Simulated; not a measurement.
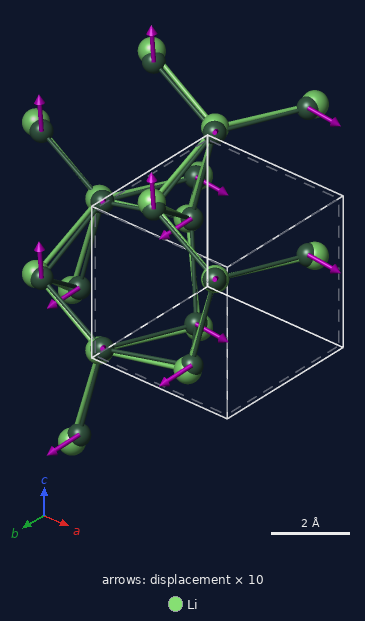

A symmetric starting cell of Li, drawn pale, and a changed version of it, drawn solid. The purple arrows show how the atoms are displaced (without the part that the change of the cell carries along), magnified 10 times. Besides, all lengths are scaled by +3.2 % (volume +9.8 %). The picture is a ball-and-stick view of the cell of the calculation, repeated 1 × 2 × 2 with one cell outlined, seen from a free direction.

Level of theory: DFT PBEsol, scalar-relativistic, plane waves, PAW. Settings: plane-wave cutoff 420 eV; k-point mesh 10 × 10 × 10; occupations gaussian; smearing width 0.1 eV; no spin polarisation.

Q: How are the atoms displaced, and what does the calculation give?

A: Atoms are displaced by 0.10 Å relative to the cell. No relaxation follows. The starting cell wasn't computed here and needn't be at equilibrium, so the pressure needn't be due to the change alone. The pressure is −0.7 GPa (not all of it need come from the change, since the unchanged cell can be under pressure at this level too). The largest forces, 0.12 eV/Å, act on 4 Li atoms of the calculation's cell. The forces point along the displacements, not back (cosine 1.00). Among the bonded contacts that change: Li–Li 2.728 → 2.819 Å. The space group stays P2_13 (No. 198).

Run time: the PBEsol single point behind this (4 atoms in its input) needed 11 s of wall time on one thread (processor not recorded). Launch command: `dft run input.yaml --threads 1 --pin off --max-ram 1331MiB --backend cpu --events-out ev --progress --plain --runs-dir out`. The program was a development build.
